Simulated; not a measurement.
# Run report: AlCr$_{2}$, single-point calculation

- system: AlCr$_{2}$ (3 atoms in the cell)
- method: DFT, PBE, PAW with the program's default frozen-core files, scalar-relativistic, spin-polarised

The structure derives from a Materials Project entry. It belongs to a series of runs on one base structure; here: collinear moments without spin-orbit coupling, PAW files. Figures and captions count atoms from 1; the log counts them from 0 in places.

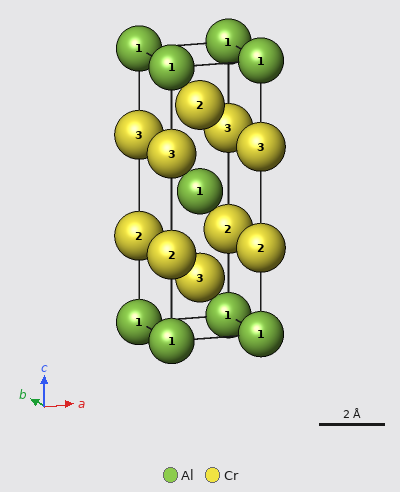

The structure (spheres-only view of the cell 2 times as large as that of the calculation, set on its symmetry axes, seen slightly off an axis; atoms are numbered from 1 in the order of the input).

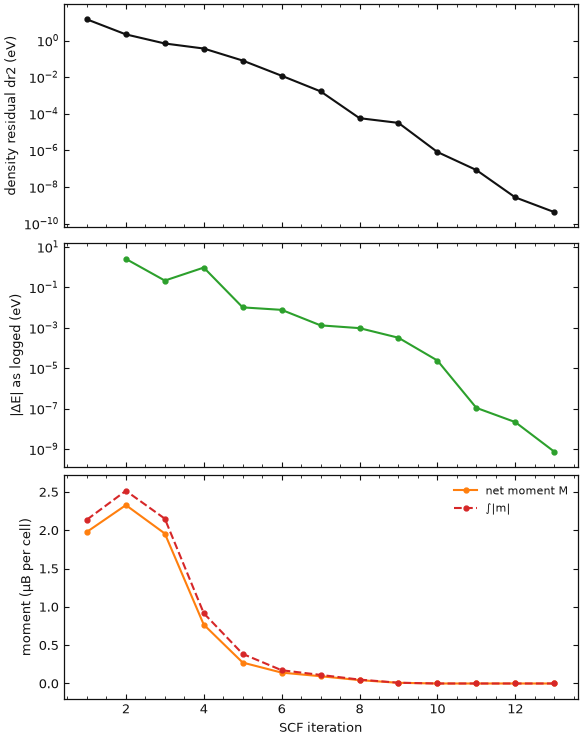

Convergence of the self-consistent field: density residual dr2, size of the energy change and magnetic moment against the SCF iteration. The residual falls at every step. The net moment goes from 2.0 to 0.0 μB per cell, and ∫|m| falls to zero.

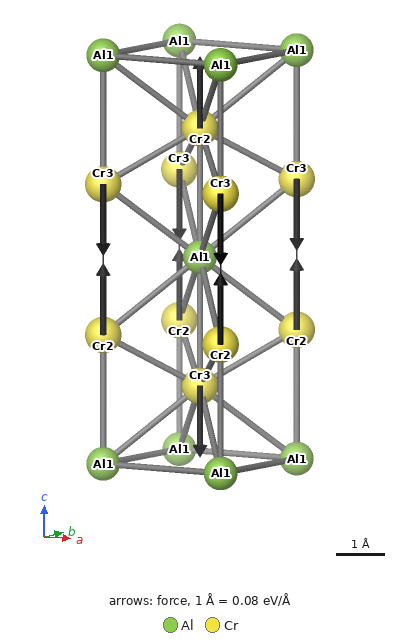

Forces on the atoms as black arrows (ball-and-stick view of the cell 2 times as large as that of the calculation, set on its symmetry axes, seen at an oblique angle; atoms are numbered from 1 in the order of the input). The largest act on Cr2, Cr3 (0.12 eV/Å). The geometry is not a stationary point of this energy.

The input and output of the run follow.

The input:
```yaml
crystal:
  lattice:
    - [-1.465389668, 1.465389668, 4.3128422586]
    - [1.465389668, -1.465389668, 4.3128422586]
    - [1.465389668, 1.465389668, -4.3128422586]
  atoms:
    - { symbol: Al, position: [0.0, 0.0, 0.0] }
    - { symbol: Cr, position: [0.31549273, 0.31549273, 0.0], spin: 3.0 }
    - { symbol: Cr, position: [0.68450727, 0.68450727, 0.0], spin: 3.0 }
magnetization:
  spin_polarized: true
kpoints:
  mp_grid: { grid: [11, 11, 11] }
scf:
  occupations: { method: fermi_dirac, width: 0.1 }
  lower_state_search: "off"
hamiltonian:
  xc: pbe
  pseudopotentials: { kind: paw }
output:
  forces: true
  stress: true
  eigenvalues: true
```

Launched with:
```bash
dft run input.yaml --threads 2 --pin off --max-ram 6144MiB --backend cpu --events-out ev --progress --plain --runs-dir out
```

Log:
```
basis.fft_grid_basis auto: the FFT boxes are laid along the combinations [[1, 0, 1], [0, 1, 1], [0, 0, 1]] of the cell's own vectors, 2.931, 2.931 and 4.785 Å long. The dense box has 20×20×32 points. Along the cell's own vectors, as sized, it would have 32×32×32, 2.56 times as many. Of the 16 symmetry operations that the crystal satisfies within crystal.symmetry.tolerance (time reversal apart; of a slab, those that keep its plane) the dense box along the cell's own vectors carries 16, and the one as laid loses 12 of those. basis.fft_grid_basis: typed keeps the cell's own vectors: state it where this run's energies or levels are differenced outside the engine with another run's, or held beside a run that keeps those vectors.
Engine: dft, aarch64-unknown-linux-gnu
Pseudopotentials: kind: paw
Pseudopotential: Al, paw, valence charge 3, recommended cutoff 420 eV (normal), Al.paw
Pseudopotential: Cr, paw, valence charge 14, recommended cutoff 420 eV (normal), Cr.paw
Functional definition: PBE
  parameter kappa = 0.804
  parameter beta = 0.06672455060314922
  exchange = pbe_x(kappa = kappa, mu = beta*pi^2/3)
  correlation = pbe_c(beta = beta)
Crystal: 3 atoms, lattice volume = 37.045 Å³
Basis set: ecut = 420 eV, 699 PW (Γ), FFT grids on a1+a3, a2+a3, a3, exchange–correlation on 40×40×64 points (8 copies of the dense FFT grid, shifted against one another)
Bands: 23, of which v1, the nominal top of the filled ones, is band 16 counted from 1 (15 counted from 0)
Symmetry: 16 space group operations
Space group: I4/mmm (ITA 139), of the structure as read, at distance tolerance 3.3e-5 Å
Magnetic group: BNS 139.531 (UNI 1191), of the structure as read, at distance tolerance 3.3e-5 Å
k-points: 126 of 1331
Non-local potential: Al, projectors of the file, l = 0: 2, l = 1: 2, l = 2: 1
Non-local potential: Cr, projectors of the file, l = 0: 3, l = 1: 2, l = 2: 3, l = 3: 1
PAW form: soft (Blöchl's): semilocal exchange-correlation on the pseudo side does not see the compensation charge
PAW one-centre angular grid: Al, 110 points (default); XC on 64 Gauss nodes
PAW one-centre angular grid: Cr, 590 points (default); XC on 64 Gauss nodes
Initial density: superposition of atomic densities (chi_scale 0.1, normalization cell)
Starting moments: Σ|m| = 6 μB on 2 of 3 sites
Initial wavefunctions: pseudopotential atomic-orbital guess
Functional: x = pbe(κ = 0.804, μ = 0.2195149727645171), c = pbe(β = 0.06672455060314922)
SCF iter   1: F=—  HF=-7294.755318 eV  |F-HF|=—  |Δ(HF+E_count)|=         —  Δρ=2.16e-1 (↑2.16e-1 ↓6.26e-2)  dr2=1.43e1  dr2_m=5.14e0  M=1.979 μB ∫|m|=2.139 μB  β_m=0.30  ethr=3.10e-3  ⟨swp⟩=4.1  Hψ=21190  notcnv=0
preconditioner: auto → Kerker (q_TF=auto, 2.648 Å⁻¹)  [metal: Δε(μ)=0.012 eV  Ē_g=6.739 eV  σ=0.100 eV  W_gap=0.03  n_scr=10 (ndim 8)  ℏωp=23.6 eV  f_vac=0.000  D(μ)=2.44/eV (n_scr^D=32)]
spin=Collinear: Kerker preconditioning applied to the charge; magnetization (m = ρ↑ − ρ↓) channel mixes plain (no charge-response kernel on spin).
SCF iter   2: F=—  HF=-7292.184990 eV  |F-HF|=—  |Δ(HF+E_count)|=    2.57e0  Δρ=1.35e-1 (↑1.35e-1 ↓8.15e-2)  dr2=2.16e0  dr2_m=3.73e0  M=2.328 μB ∫|m|=2.515 μB  β_m=0.30  ethr=3.10e-3  ⟨swp⟩=2.2  Hψ=12981  notcnv=0  defer=191
Mixer restart at iter 2: flushing history
spin-set hold released at iteration 2 (the charge has settled, or the pull on large starting moments outlasts its swing): the magnetisation degrees of freedom join the quasi-Newton model from the next iteration; the mixer history was flushed
SCF iter   3: F=—  HF=-7292.403296 eV  |F-HF|=—  |Δ(HF+E_count)|=   2.18e-1  Δρ=9.78e-2 (↑9.78e-2 ↓7.63e-2)  dr2=6.88e-1  dr2_m=2.44e0  M=1.957 μB ∫|m|=2.151 μB  β_m=0.65  ethr=3.10e-3  ⟨swp⟩=2.1  Hψ=8832  notcnv=0  defer=183
SCF iter   4: F=—  HF=-7293.360059 eV  |F-HF|=—  |Δ(HF+E_count)|=   9.57e-1  Δρ=4.73e-2 (↑4.73e-2 ↓1.63e-2)  dr2=3.65e-1  dr2_m=3.18e-1  M=0.768 μB ∫|m|=0.917 μB  β_m=0.65  ethr=2.22e-3  ⟨swp⟩=2.3  Hψ=10209  notcnv=0  defer=116
SCF iter   5: F=—  HF=-7293.370336 eV  |F-HF|=—  |Δ(HF+E_count)|=   1.03e-2  Δρ=1.38e-2 (↑3.84e-3 ↓1.38e-2)  dr2=8.04e-2  dr2_m=1.77e-2  M=0.273 μB ∫|m|=0.386 μB  β_m=0.82  ethr=1.18e-3  ⟨swp⟩=2.9  Hψ=12273  notcnv=0  defer=44
SCF iter   6: F=—  HF=-7293.378109 eV  |F-HF|=—  |Δ(HF+E_count)|=   7.77e-3  Δρ=5.58e-3 (↑5.58e-3 ↓1.94e-3)  dr2=1.19e-2  dr2_m=2.29e-3  M=0.142 μB ∫|m|=0.173 μB  β_m=0.90  ethr=2.59e-4  ⟨swp⟩=2.4  Hψ=9671  notcnv=0
SCF iter   7: F=—  HF=-7293.379443 eV  |F-HF|=—  |Δ(HF+E_count)|=   1.33e-3  Δρ=2.65e-3 (↑2.65e-3 ↓1.42e-3)  dr2=1.67e-3  dr2_m=1.12e-3  M=0.095 μB ∫|m|=0.112 μB  β_m=0.95  ethr=3.82e-5  ⟨swp⟩=2.4  Hψ=9250  notcnv=0
SCF iter   8: F=—  HF=-7293.380413 eV  |F-HF|=—  |Δ(HF+E_count)|=   9.70e-4  Δρ=9.70e-4 (↑7.60e-4 ↓9.70e-4)  dr2=5.74e-5  dr2_m=2.43e-4  M=0.044 μB ∫|m|=0.051 μB  β_m=0.98  ethr=5.40e-6  ⟨swp⟩=3.0  Hψ=10601  notcnv=0
SCF iter   9: F=—  HF=-7293.380738 eV  |F-HF|=—  |Δ(HF+E_count)|=   3.25e-4  Δρ=3.20e-4 (↑1.20e-4 ↓3.20e-4)  dr2=3.17e-5  dr2_m=9.09e-6  M=0.009 μB ∫|m|=0.010 μB  β_m=0.99  ethr=1.85e-7  ⟨swp⟩=2.0  Hψ=9963  notcnv=0
SCF iter  10: F=—  HF=-7293.380763 eV  |F-HF|=—  |Δ(HF+E_count)|=   2.43e-5  Δρ=3.34e-5 (↑1.72e-5 ↓3.34e-5)  dr2=8.16e-7  dr2_m=9.47e-8  M=-0.000 μB ∫|m|=0.000 μB  β_m=0.99  ethr=1.02e-7  ⟨swp⟩=2.5  Hψ=9838  notcnv=0
iter 11 did not close the SCF: its close was put off for a magnetic moment that had not settled (scf_convergence_deferred on its scf_iter line)
SCF iter  11: F=-7293.380762 eV  HF=-7293.380762 eV  |F-HF|=6.54e-8  |Δ(HF+E_count)|=   1.11e-7  Δρ=9.72e-6 (↑5.40e-6 ↓9.72e-6)  dr2=8.47e-8  dr2_m=2.79e-9  M=-0.000 μB ∫|m|=0.000 μB  β_m=1.00  ethr=3.23e-10  ⟨swp⟩=2.7  Hψ=18452  notcnv=0
iter 12 did not close the SCF: its close was put off for a magnetic moment that had not settled (scf_convergence_deferred on its scf_iter line)
SCF iter  12: F=-7293.380762 eV  HF=-7293.380762 eV  |F-HF|=2.25e-9  |Δ(HF+E_count)|=   2.19e-8  Δρ=1.66e-6 (↑1.30e-6 ↓1.66e-6)  dr2=2.71e-9  dr2_m=7.80e-11  M=-0.000 μB ∫|m|=0.000 μB  β_m=0.99  ethr=2.73e-10  ⟨swp⟩=2.0  Hψ=16757  notcnv=0
SCF iter  13: F=-7293.380762 eV  HF=-7293.380762 eV  |F-HF|=3.88e-10  |Δ(HF+E_count)|=  7.60e-10  Δρ=6.42e-7 (↑6.42e-7 ↓5.52e-7)  dr2=4.27e-10  dr2_m=1.27e-11  M=-0.000 μB ∫|m|=0.000 μB  ethr=8.75e-12  ⟨swp⟩=1.0  Hψ=16184  notcnv=0
WARN: the starting moments were not kept: the SCF closed with an absolute magnetisation of 1.3e-5 μB, where they sum to 6 μB in size (2 sites). That is at most 0.1 of that sum. Measured as dr2_m measures the in/out step, that magnetisation stands 6.6e-11 eV from none, at or under the dr2_threshold of 1.0e-7 eV: it is no larger than a step whose dr2_m would equal this threshold. The system may hold no moment; this SCF shows only that its start led to no more than that. To try another start: raise the starting moments (crystal.atoms[].spin, magnetization.per_species, magnetization.initial_magnetization, or on a non-collinear deck that types none of these the spinor_matrix: blocks that start its atoms; where the total moment is fixed, keep their sum and leave initial_magnetization as it is; typed ones take the place of any that the run laid by itself, positive ones on a crystal's lanthanoids without a Hubbard term where scf.initial_density.shell_occupations: [] is typed) or, if the notice of its spin-set hold's release reads "site moments contracting" or "site moments show no strong build", lengthen the hold (scf.mixing.spin_hold: { on: { confirm: 4 } }). Each may lead to a state that holds a moment. A second SCF, from the converged charge density, with the starting moments and any scf.initial_density.shell_occupations laid on it anew, would have followed, and was not run: the deck does not ask for one (magnetization.retry_lost_moments is false, the default). To let it run, set magnetization.retry_lost_moments: true and run the deck again, where that key's refused combinations let it; where memory then withholds it, that run's warning says so.
SCF 1 converged in 13 iterations: F = -7293.380762 eV  dr2 = 4.27e-10
  greatest PAW one-centre occupation: 1.000 electrons in one spin orbital (limit 2), on the Cr atom at site 2 (counted from 0), in its partial waves of l = 0
SCF converged after 13 iterations
Magnetization: -0.0000 μB (15.5000 up, 15.5000 down)
Absolute magnetization: 0.0000 μB (∫|ρ↑−ρ↓|, with the PAW one-centre terms)
Spin contamination: 0.0000 ħ² per cell (⟨S²⟩ above its minimum at these occupations)
Per-site moments (μB) at R_I (Å): [(-2.472430627791775e-7, 1.0778500120156493), (-4.733454955104772e-6, 0.9736459807331715), (-4.733454955206884e-6, 0.9736459807331715)]
Free energy (F): -7293.380762 eV
Harris-Foulkes:  -7293.380762 eV  (|F-HF|=3.88e-10)
Internal energy: -7293.299956 eV  (E = F + TS)
E sigma→0 (E₀):  -7293.340359 eV
Entropy (-TS):   -0.080807 eV (-26.936 meV/atom)
Fermi energy:    15.445263 eV
--- Per-component energies (eV) ---
  E_band       = -358.685809
  E_kinetic    = 715.063978
  E_local      = -3421.239871  (includes V_loc(G=0)·N_el)
  E_nonlocal   = 169.827118
  E_hartree    = 1526.114471
  E_xc         = -321.349976
  E_vxc        = -388.320480  (∫ρ·V_xc dr)
  E_paw        = -2859.585529  (= ΣΔE_a)
  E_vpaw       = -486.244732  (= ΣTr[D̂ρ^β])
  E_aug_tail   = 0.000716  (compensation charges beyond the density's cutoff)
  E_ewald      = -3102.130862
  E_smearing   = -0.080807  (= −TS)
  E_closure    = 0.000000  (closes the sum)
  Σ components = -7293.380762   (vs F -7293.380762, Δ=0.00e0)
--- Forces (eV/Å), atoms counted from 1 ---
  atom   1  Al     0.00000000     0.00000000    -0.00000000
  atom   2  Cr     0.00000000    -0.00000000     0.12187264
  atom   3  Cr     0.00000000    -0.00000000    -0.12187264
  max |Σ_I F_I| component: 1.39e-17 eV/Å
--- Stress (GPa, compression-positive) ---
        4.454501       0.000000       0.000000
        0.000000       4.454501       0.000000
        0.000000       0.000000       3.385833
  P = ⅓ Tr σ = 4.0983 GPa (40.983 kbar)
--- Band table (eV; the first three rows and the last of 252) ---
  k-point 0 ↑: bands = ["-56.0124", "-55.7238", "-27.4726", "-27.4726", "-27.3870", "-27.1149", "-26.9073", "-26.9073", "5.8740", "11.4452", "12.1029", "13.1635", "14.7537", "15.3943", "15.3943", "15.6136", "15.6136", "15.7348", "17.7254", "17.8633", "19.0748", "23.9346", "25.0810"]
  k-point 1 ↑: bands = ["-55.9993", "-55.7334", "-27.4906", "-27.4677", "-27.4058", "-27.0828", "-26.9405", "-26.9077", "6.1763", "11.5685", "12.2543", "13.1937", "14.3825", "14.7387", "15.3174", "15.3711", "16.0307", "16.4827", "17.6419", "18.0411", "19.0098", "22.6217", "23.8140"]
  k-point 2 ↑: bands = ["-55.9641", "-55.7591", "-27.5386", "-27.4611", "-27.4398", "-27.0240", "-27.0119", "-26.9088", "7.0419", "11.9572", "12.6893", "13.1494", "13.8361", "14.1497", "14.8590", "15.3208", "16.3402", "17.0110", "17.3556", "18.9001", "19.0314", "21.4392", "22.2479"]
  k-point 125 ↓: bands = ["-56.0038", "-55.7307", "-27.4947", "-27.4625", "-27.3698", "-27.1268", "-26.9159", "-26.9102", "7.3643", "9.1837", "11.9678", "12.8773", "14.6276", "15.0278", "15.0952", "15.6214", "16.4126", "16.4680", "16.9790", "17.6648", "21.0018", "22.5617", "24.6576"]
```

Summary:

```csv
quantity,value
outcome,converged
space group (tolerance 0.01 Å),I4/mmm (139)
electrons treated,31
free energy,−7293.3808 eV
Fermi energy,15.445 eV
net moment of the cell,0.00 μB
integrated absolute moment,0.00 μB
pressure,4.10 GPa
largest force (length of the vector),0.122 eV/Å
hardware,"2 threads of Arm Neoverse V2, 24 GiB of memory available, shared host"
wall time,7.6 s (CPU time 15 s)
peak memory,0.41 GiB
```

Notes:

Warnings of the run: some starting moments were not kept.
